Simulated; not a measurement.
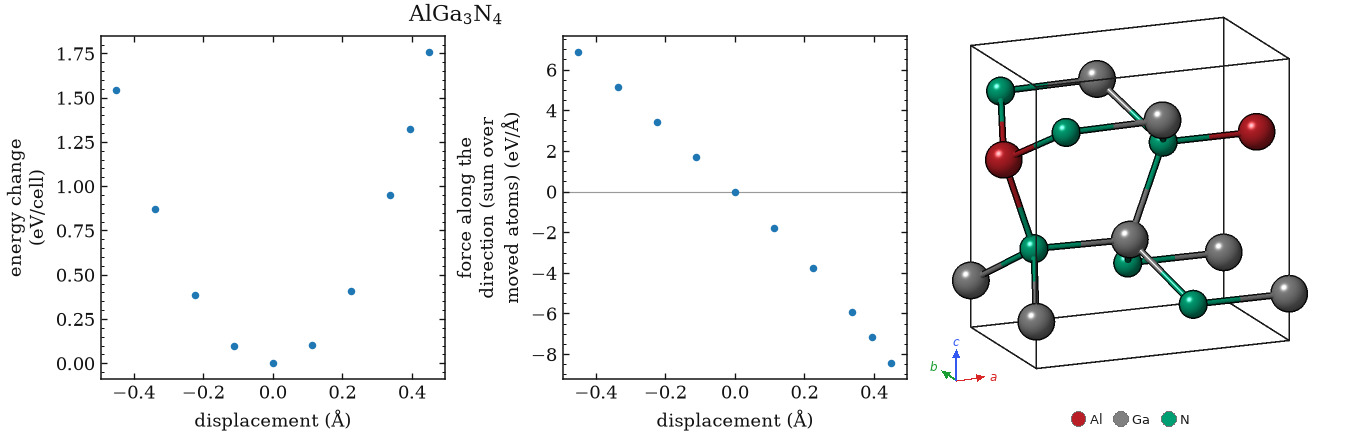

The picture above shows the energy change and force along the direction (sum over moved atoms) against displacement for AlGa₃N₄, space group Pm (No. 6). The cell is drawn beside the plot.

Structure:
```yaml
crystal:
  lattice:
    - [5.14235, 0.00000, 0.00012]
    - [0.00000, 3.16498, 0.00000]
    - [-0.00359, 0.00000, 5.47849]
  atoms:
    - { symbol: Al, position: [0.00060, 0.50000, 0.66736] }
    - { symbol: Ga, position: [0.49912, 0.50000, 0.33492] }
    - { symbol: Ga, position: [0.49903, 0.00000, 0.83156] }
    - { symbol: Ga, position: [0.99986, 0.00000, 0.16618] }
    - { symbol: N, position: [0.11967, 0.50000, 0.34010] }
    - { symbol: N, position: [0.11765, 0.00000, 0.82638] }
    - { symbol: N, position: [0.62044, 0.00000, 0.16622] }
    - { symbol: N, position: [0.63123, 0.50000, 0.66730] }
```

Computed with an electronic-structure code: one atom of a crystal moved along a line, all else fixed, by plane-wave density functional theory with PAW datasets, free energies less that of the undisturbed cell; scalar-relativistic. Level: PBEsol, no spin polarisation.

- wave cutoff: 420 eV
- k mesh: 6×8×6
- occupations: Gaussian
- smearing width: 0.05 eV
- k shift: (0, 0, 0) (mesh steps)
- start: relaxed
- moved atom: 4
- direction: (0.7071, −0.7071, 0) (Cartesian unit vector)

> Is the starting structure at a minimum along this coordinate?

Yes: the energy rises on both sides of the starting structure, which is therefore a minimum along this path.

> What does the force along the direction (sum over moved atoms) do across the range?

It falls from 6.9 eV/Å at displacement −0.4500 Å to −8.4 eV/Å at 0.4500 Å, and changes sign near 0.00 Å.

The computed values:

```json
{"displacement (Å)": "-0.4500", "energy change (eV/cell)": "1.54", "force along the direction (sum over moved atoms) (eV/Å)": "6.9"}
{"displacement (Å)": "-0.3375", "energy change (eV/cell)": "0.87", "force along the direction (sum over moved atoms) (eV/Å)": "5.1"}
{"displacement (Å)": "-0.2250", "energy change (eV/cell)": "0.39", "force along the direction (sum over moved atoms) (eV/Å)": "3.4"}
{"displacement (Å)": "-0.1125", "energy change (eV/cell)": "0.10", "force along the direction (sum over moved atoms) (eV/Å)": "1.7"}
{"displacement (Å)": "0.0000", "energy change (eV/cell)": "0.00", "force along the direction (sum over moved atoms) (eV/Å)": "0.0"}
{"displacement (Å)": "0.1125", "energy change (eV/cell)": "0.10", "force along the direction (sum over moved atoms) (eV/Å)": "-1.8"}
{"displacement (Å)": "0.2250", "energy change (eV/cell)": "0.41", "force along the direction (sum over moved atoms) (eV/Å)": "-3.7"}
{"displacement (Å)": "0.3375", "energy change (eV/cell)": "0.95", "force along the direction (sum over moved atoms) (eV/Å)": "-5.9"}
{"displacement (Å)": "0.3938", "energy change (eV/cell)": "1.32", "force along the direction (sum over moved atoms) (eV/Å)": "-7.1"}
{"displacement (Å)": "0.4500", "energy change (eV/cell)": "1.76", "force along the direction (sum over moved atoms) (eV/Å)": "-8.4"}
```

Cost: 10 of the runs behind this (PBEsol single point; inputs of 8 atoms) took 46 to 60 s of wall time each (median 49 s), on 2 threads of Intel Xeon at 2.5 GHz (Skylake/Cascade Lake). Launch command: `dft run input.yaml --threads 2 --pin off --max-ram 5120MiB --backend cpu --events-out ev --progress --plain --runs-dir out`. The hosts were shared with other jobs. The program was a development build.
